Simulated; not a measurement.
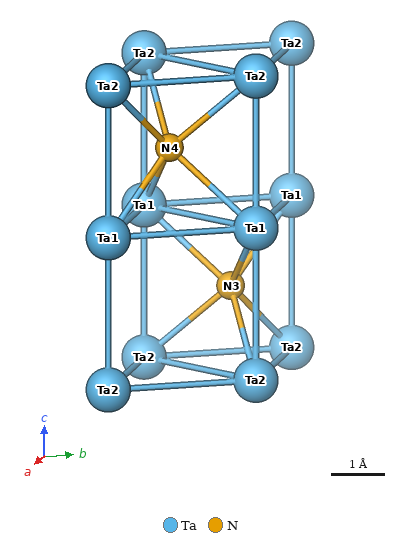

**Figure 1.** The structure (ball-and-stick view of the cell of the calculation, seen slightly off an axis; atoms are numbered from 1 in the order of the input). An atom can appear more than once, as a periodic image. Near neighbours in the periodic cell (some may lie outside the picture): Ta has 6 N at 2.24 Å and 8 Ta at 2.92 to 2.96 Å; N has 6 Ta at 2.24 Å.

## TaN: one change and its effect

System: TaN (P6₃/mmc, 4 atoms in the cell).
Method of run 1: Kohn-Sham DFT of a periodic cell, r2SCAN0, built-in PAW, no spin polarisation.

The structure derives from a Materials Project entry. Text and figures count atoms from 1; the logs count them from 0 in places.

### Input file, run 1
```yaml
crystal:
  lattice:
    - [2.9217699809, 0.0, 0.0]
    - [-1.4608849905, 2.5303270275, 0.0]
    - [0.0, 0.0, 5.916515]
  atoms:
    - { symbol: Ta, position: [0.0, 0.0, 0.5] }
    - { symbol: Ta, position: [0.0, 0.0, 0.0] }
    - { symbol: "N", position: [0.3333333333, 0.6666666667, 0.25] }
    - { symbol: "N", position: [0.6666666667, 0.3333333333, 0.75] }
hamiltonian:
  xc: r2scan0
  pseudopotentials: { kind: paw }
kpoints:
  mp_grid: { grid: [5, 5, 3] }
scf:
  occupations: { method: fermi_dirac, width: 0.05 }
output:
  forces: true
  stress: true
  eigenvalues: true
  write_density: true
  write_potential: true
  elf: true
  volumetric_format: npy
```

Hardware: 1 × NVIDIA H100 80GB HBM3, 2 threads of AMD EPYC (Zen 3), 144 GiB of memory available, shared host.

### Output, shortened to warnings, some set-up lines, iterations and results (run 1)
```
Warning: output.stress: scf.convergence.dr2_threshold = 1e-7 eV (the SCF's general default) is looser than the 4e-10 eV advised for a printed stress (1e-10 eV for each atom of the cell: 4). What an SCF threshold leaves in a stress goes as its square root, and in the free energy as the threshold itself, and one threshold admits the most on a small cell: of the crystals measured, under no hybrid …
Warning: output.stress: scf.exx.energy_threshold = 1e-6 eV is looser than the 4e-8 eV advised for a stress under a hybrid functional (1e-8 eV for each atom of the cell: 4). Every SCF of the exchange loop can meet its threshold on dr2 while the loop round them stops early: no threshold on dr2 bounds what that leaves in the stress. Set scf.exx.energy_threshold to 4e-8 eV or tighter. The threshold …
Basis set: ecut = 500 eV, 1113 PW (Γ), exchange–correlation on 96×96×180 points (64 copies of the dense FFT grid, shifted against one another)
Symmetry: 24 space group operations
k-points: 10 of 75
Initial density: superposition of atomic densities (neutral atoms: chi_scale 0, normalization atom), corrected by the library's trained network
[...]
SCF iter   1: F=—  HF=-20662.386230 eV  |F-HF|=—  |Δ(HF+E_count)|=         —  Δρ=1.10e-2  dr2=5.27e-2  dr2_τ=2.25e-1  ethr=1.77e-3  ⟨swp⟩=4.9  Hψ=892  notcnv=0
SCF iter   2: F=—  HF=-20662.515144 eV  |F-HF|=—  |Δ(HF+E_count)|=   1.29e-1  Δρ=7.47e-3  dr2=2.31e-2  dr2_τ=7.21e-4  ethr=1.46e-4  ⟨swp⟩=3.9  Hψ=583  notcnv=0  defer=2
SCF iter   3: F=—  HF=-20662.514486 eV  |F-HF|=—  |Δ(HF+E_count)|=   6.59e-4  Δρ=4.68e-3  dr2=1.05e-2  dr2_τ=9.65e-4  ethr=6.41e-5  ⟨swp⟩=5.1  Hψ=656  notcnv=0
SCF iter   4: F=—  HF=-20662.512413 eV  |F-HF|=—  |Δ(HF+E_count)|=   2.07e-3  Δρ=1.21e-3  dr2=6.16e-4  dr2_τ=2.20e-5  ethr=1.81e-6  ⟨swp⟩=3.2  Hψ=897  notcnv=0
SCF iter   5: F=—  HF=-20662.512362 eV  |F-HF|=—  |Δ(HF+E_count)|=   5.06e-5  Δρ=4.02e-4  dr2=6.87e-5  dr2_τ=2.36e-6  ethr=1.71e-6  ⟨swp⟩=3.1  Hψ=441  notcnv=0
[... 24 lines ...]
SCF iter   8: F=-20653.128255 eV  HF=-20653.128255 eV  |F-HF|=1.22e-9  |Δ(HF+E_count)|=   5.11e-9  Δρ=1.80e-6  dr2=2.12e-9  dr2_τ=5.05e-11  ethr=2.92e-12  ⟨swp⟩=4.7  Hψ=595  …
SCF 4 converged in 8 iterations: F = -20653.128255 eV  dr2 = 2.12e-9
SCF iter   1: F=—  HF=-20653.128255 eV  |F-HF|=—  |Δ(HF+E_count)|=         —  Δρ=2.21e-6  dr2=1.81e-9  dr2_τ=1.04e-10  ethr=3.70e-10  ⟨swp⟩=5.7  Hψ=543  notcnv=0
SCF iter   2: F=-20653.128255 eV  HF=-20653.128255 eV  |F-HF|=1.06e-10  |Δ(HF+E_count)|=  3.86e-10  Δρ=5.53e-7  dr2=1.78e-10  dr2_τ=2.63e-11  ethr=4.89e-12  ⟨swp⟩=3.0  Hψ=489 …
SCF 5 converged in 2 iterations: F = -20653.128255 eV  dr2 = 1.78e-10
  Residual-converged pass: ⟨swp⟩=3.0  Hψ=405  notcnv=0  max |occ|·‖R‖ = 2.4e-6 eV (tolerance 2.4e-6 eV)  dr2=1.71e-10  dr2_τ=2.58e-11  dr2_onsite=1.18e-11  max |Δocc| = 1.6e-15
hybrid outer 4: dexx = +3.808e-10 eV, tail = 4.34e-10 eV, Δε = 2.09e-5 eV (about 4.10e-6 eV left of the loop's levels), ΔF = 1.48e-16 eV/Å (tail 2.90e-17)
hybrid SCF converged: 4 outer / 20 inner (+9 warm-up), last move |dexx| = 3.81e-10 eV, tail = 4.34e-10 eV
Stability not checked: this state was not tested for a lower state beside it, because the functional holds exact exchange (a hybrid, or Hartree-Fock), whose exchange loop this test does not read (fock_operator; see scf.lower_state_search)
Free energy (F): -20653.128255 eV
Frozen-core exchange: fock
Harris-Foulkes:  -20653.128255 eV  (|F-HF|=1.06e-10)
Internal energy: -20653.119202 eV  (E = F + TS)
E sigma→0 (E₀):  -20653.123728 eV
Entropy (-TS):   -0.009054 eV (-2.263 meV/atom)
Fermi energy:    19.477428 eV
--- Per-component energies (eV) ---
  E_band       = -215.694224
  E_kinetic    = 995.470557
  E_local      = -1207.779960  (includes V_loc(G=0)·N_el)
  E_nonlocal   = 120.979403
  E_hartree    = 404.321925
  E_xc         = -410.800379
  E_vxc        = -470.133075  (∫ρ·V_xc dr)
  E_exx        = -114.018954  (= α·E_x^exact, valence–valence)
  E_paw        = -17097.928140  (= ΣΔE_a)
  E_vpaw       = -256.453715  (= ΣTr[D̂ρ^β])
  E_aug_tail   = 0.000160  (compensation charges beyond the density's cutoff)
  E_vtau       = 21.616531  (kinetic-family band-sum trace: ∫τ·v_τ [+ j·A + Jᵃ·Aᵃ] dr)
  E_ewald      = -3335.549875
  E_core_change = -7.813938  (= ΣΔE_core)
  E_smearing   = -0.009054  (= −TS)
  E_closure    = 0.000000  (closes the sum)
  Σ components = -20653.128255   (vs F -20653.128255, Δ=3.64e-12)
--- Forces (eV/Å), atoms counted from 1 ---
  atom   1  Ta     0.00000000     0.00000000     0.00000000
  atom   2  Ta     0.00000000     0.00000000    -0.00000000
  atom   3  N     -0.00000000    -0.00000000    -0.00000000
  atom   4  N      0.00000000    -0.00000000     0.00000000
  max |Σ_I F_I| component: 7.40e-17 eV/Å
--- Stress (GPa, compression-positive) ---
       -9.809921      -0.000000      -0.000000
       -0.000000      -9.809921      -0.000000
       -0.000000      -0.000000     -15.573373
  P = ⅓ Tr σ = -11.7311 GPa (-117.311 kbar)
```

Run 2 used a changed input.

### The two runs side by side

```csv
quantity,run 1,run 2
outcome,converged,converged
free energy per atom (eV),−5163.2821,−5164.6874
"energy per atom, smearing taken to zero (eV)",−5163.2809,−5164.6859
gap on the mesh (eV),0.00,0.00
pressure (GPa),−11.73,−8.39
largest force (eV/Å),0.000,0.000
SCF iterations,29,57
irreducible k-points,10,10
plane waves at Γ,1113,1113
wall time (shared host),17 s,25 s
```

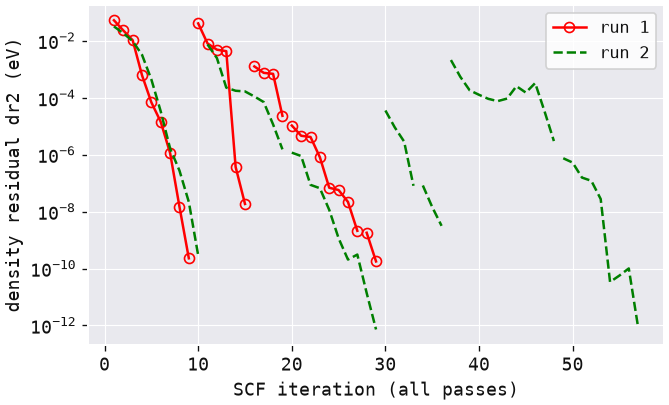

**Figure 2.** Convergence of the two runs: density residual dr2 against the SCF iteration. A break in a curve parts two SCF passes. Run 1 takes 29 iterations in all, and run 2 takes 57.

What was changed in the input?

The change (lines with − go, lines with + come):
```diff
-  xc: r2scan0
+  xc: r2scanh
```

The total energies belong to different methods, so their difference says nothing on which is more stable or more accurate. The pressure goes from −11.73 to −8.39 GPa. The functional changes from r2scan0 to r2scanh. The SCF takes 57 iterations against 29. On the same kind of shared host run 2 took about 1.5 times as long.

### Output, shortened to warnings, some set-up lines, iterations and results (run 2)
```
Warning: output.stress: scf.convergence.dr2_threshold = 1e-7 eV (the SCF's general default) is looser than the 4e-10 eV advised for a printed stress (1e-10 eV for each atom of the cell: 4). What an SCF threshold leaves in a stress goes as its square root, and in the free energy as the threshold itself, and one threshold admits the most on a small cell: of the crystals measured, under no hybrid …
Warning: output.stress: scf.exx.energy_threshold = 1e-6 eV is looser than the 4e-8 eV advised for a stress under a hybrid functional (1e-8 eV for each atom of the cell: 4). Every SCF of the exchange loop can meet its threshold on dr2 while the loop round them stops early: no threshold on dr2 bounds what that leaves in the stress. Set scf.exx.energy_threshold to 4e-8 eV or tighter. The threshold …
Basis set: ecut = 500 eV, 1113 PW (Γ), exchange–correlation on 96×96×180 points (64 copies of the dense FFT grid, shifted against one another)
Symmetry: 24 space group operations
k-points: 10 of 75
Initial density: superposition of atomic densities (neutral atoms: chi_scale 0, normalization atom), corrected by the library's trained network
[...]
SCF iter   1: F=—  HF=-20662.397056 eV  |F-HF|=—  |Δ(HF+E_count)|=         —  Δρ=9.77e-3  dr2=3.20e-2  dr2_τ=2.19e-1  ethr=1.77e-3  ⟨swp⟩=4.9  Hψ=892  notcnv=0
SCF iter   2: F=—  HF=-20662.531747 eV  |F-HF|=—  |Δ(HF+E_count)|=   1.35e-1  Δρ=6.99e-3  dr2=1.85e-2  dr2_τ=6.06e-4  ethr=8.89e-5  ⟨swp⟩=4.1  Hψ=635  notcnv=0  defer=2
SCF iter   3: F=—  HF=-20662.532396 eV  |F-HF|=—  |Δ(HF+E_count)|=   6.49e-4  Δρ=4.74e-3  dr2=9.75e-3  dr2_τ=1.78e-3  ethr=5.13e-5  ⟨swp⟩=5.0  Hψ=645  notcnv=0  defer=1
SCF iter   4: F=—  HF=-20662.530848 eV  |F-HF|=—  |Δ(HF+E_count)|=   1.55e-3  Δρ=2.65e-3  dr2=3.22e-3  dr2_τ=2.05e-4  ethr=2.71e-5  ⟨swp⟩=2.1  Hψ=403  notcnv=0
SCF iter   5: F=—  HF=-20662.530499 eV  |F-HF|=—  |Δ(HF+E_count)|=   3.48e-4  Δρ=8.51e-4  dr2=4.36e-4  dr2_τ=4.52e-5  ethr=8.94e-6  ⟨swp⟩=4.0  Hψ=529  notcnv=0
[... 54 lines ...]
SCF iter   6: F=—  HF=-20658.749575 eV  |F-HF|=—  |Δ(HF+E_count)|=   8.22e-9  Δρ=9.61e-8  dr2=3.38e-11  dr2_τ=4.00e-13  ethr=1.00e-12  ⟨swp⟩=5.2  Hψ=757  notcnv=0
SCF iter   7: F=—  HF=-20658.749575 eV  |F-HF|=—  |Δ(HF+E_count)|=  3.06e-10  Δρ=3.32e-7  dr2=5.68e-11  dr2_τ=5.02e-12  ethr=1.00e-12  ⟨swp⟩=3.6  Hψ=454  notcnv=0
SCF iter   8: F=—  HF=-20658.749575 eV  |F-HF|=—  |Δ(HF+E_count)|=  1.09e-11  Δρ=4.49e-7  dr2=1.01e-10  dr2_τ=1.21e-11  ethr=1.00e-12  ⟨swp⟩=3.1  Hψ=489  notcnv=0
SCF iter   9: F=-20658.749575 eV  HF=-20658.749575 eV  |F-HF|=3.64e-12  |Δ(HF+E_count)|=  2.55e-11  Δρ=4.64e-8  dr2=8.56e-13  dr2_τ=8.49e-14  ethr=1.00e-12  ⟨swp⟩=2.4  Hψ=407 …
SCF 7 converged in 9 iterations: F = -20658.749575 eV  dr2 = 8.56e-13
  Residual-converged pass: ⟨swp⟩=5.0  Hψ=749  notcnv=0  max |occ|·‖R‖ = 9.4e-9 eV (tolerance 1.0e-8 eV)  dr2=2.51e-13  dr2_τ=7.87e-15  dr2_onsite=8.83e-15  max |Δocc| = 1.0e-13
hybrid outer 2: dexx = +4.012e-6 eV, tail = 8.44e-10 eV, Δε = 6.13e-3 eV (about 5.76e-5 eV left of the loop's levels)
exact exchange: an outer loop of this run ended on a state whose frontier levels can be filled otherwise, and a further loop was made from that state with electrons moved between them. It converged no lower than the two loops' stops tell apart, in 21 SCF iterations, so its state is not used
hybrid SCF converged: 2 outer / 19 inner (+10 warm-up), last move |dexx| = 2.13e-6 eV, tail = 2.75e-9 eV
Stability not checked: this state was not tested for a lower state beside it, because the functional holds exact exchange (a hybrid, or Hartree-Fock), whose exchange loop this test does not read (fock_operator; see scf.lower_state_search)
Free energy (F): -20658.749575 eV
Frozen-core exchange: fock
Harris-Foulkes:  -20658.749575 eV  (|F-HF|=3.64e-12)
Internal energy: -20658.737235 eV  (E = F + TS)
E sigma→0 (E₀):  -20658.743405 eV
Entropy (-TS):   -0.012339 eV (-3.085 meV/atom)
Fermi energy:    19.569188 eV
--- Per-component energies (eV) ---
  E_band       = -173.201725
  E_kinetic    = 998.406552
  E_local      = -1215.877170  (includes V_loc(G=0)·N_el)
  E_nonlocal   = 119.926254
  E_hartree    = 408.177972
  E_xc         = -482.567429
  E_vxc        = -557.591111  (∫ρ·V_xc dr)
  E_exx        = -45.635022  (= α·E_x^exact, valence–valence)
  E_paw        = -17101.519505  (= ΣΔE_a)
  E_vpaw       = -270.959528  (= ΣTr[D̂ρ^β])
  E_aug_tail   = 0.000158  (compensation charges beyond the density's cutoff)
  E_vtau       = 27.807222  (kinetic-family band-sum trace: ∫τ·v_τ [+ j·A + Jᵃ·Aᵃ] dr)
  E_ewald      = -3335.549875
  E_core_change = -4.099171  (= ΣΔE_core)
  E_smearing   = -0.012339  (= −TS)
  E_closure    = -0.000000  (closes the sum)
  Σ components = -20658.749575   (vs F -20658.749575, Δ=0.00e0)
--- Forces (eV/Å), atoms counted from 1 ---
  atom   1  Ta     0.00000000     0.00000000     0.00000000
  atom   2  Ta     0.00000000    -0.00000000    -0.00000000
  atom   3  N     -0.00000000    -0.00000000    -0.00000000
  atom   4  N      0.00000000     0.00000000     0.00000000
  max |Σ_I F_I| component: 5.55e-17 eV/Å
--- Stress (GPa, compression-positive) ---
       -6.839787      -0.000000      -0.000000
       -0.000000      -6.839787      -0.000000
       -0.000000      -0.000000     -11.476231
  P = ⅓ Tr σ = -8.3853 GPa (-83.853 kbar)
```

For both runs: Warnings: the exchange loop's threshold is looser than advised for the stress; the SCF threshold is looser than advised for the printed stress. Spin–orbit coupling is left out, which matters for Ta. The k-point mesh is coarse for a cell of this size, so the results may not be converged.
